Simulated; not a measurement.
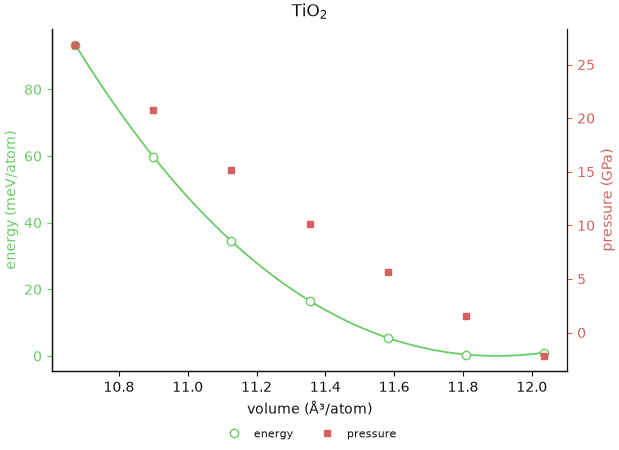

The plot gives the computed energy and pressure against volume for TiO₂, space group I4_1/amd (No. 141).

Cell as given: a = 5.458 Å, b = 5.458 Å, c = 5.458 Å, α = 139.43°, β = 139.43°, γ = 58.71°; 6 atoms.

Computed with an electronic-structure code: plane-wave DFT, no spin polarisation; energies at scaled volumes of the given cell, shape and fractions fixed, counted from the fit's minimum, third-order Birch-Murnaghan fit. Level: BLYP.

k mesh 10×10×10; occupations Fermi–Dirac; smearing width 0.05 eV; potentials built-in PAW; wave cutoff 420 eV; density cutoff 1680 eV.

### What equilibrium volume and bulk modulus follow from the curve?

A third-order Birch–Murnaghan fit gives V0 = 11.90 Å³/atom, B0 = 197 GPa and B′ = 4.2.

### Read off the course of the pressure.

It falls from 26.87 GPa at volume 10.67 Å³/atom to −2.18 GPa at 12.04 Å³/atom, and changes sign near 11.90 Å³/atom.

Caveats: the functional was run on potentials made for another functional; the atomic fractions, and in a volume scan the shape, are frozen while scaling, which makes layered, chain and framework solids too stiff.

Cost: the BLYP equation of state behind this (6 atoms in its input) took 42 s of wall time on 2 threads of Arm Neoverse V1. The host was shared, so the time is rough. The program was a development build.
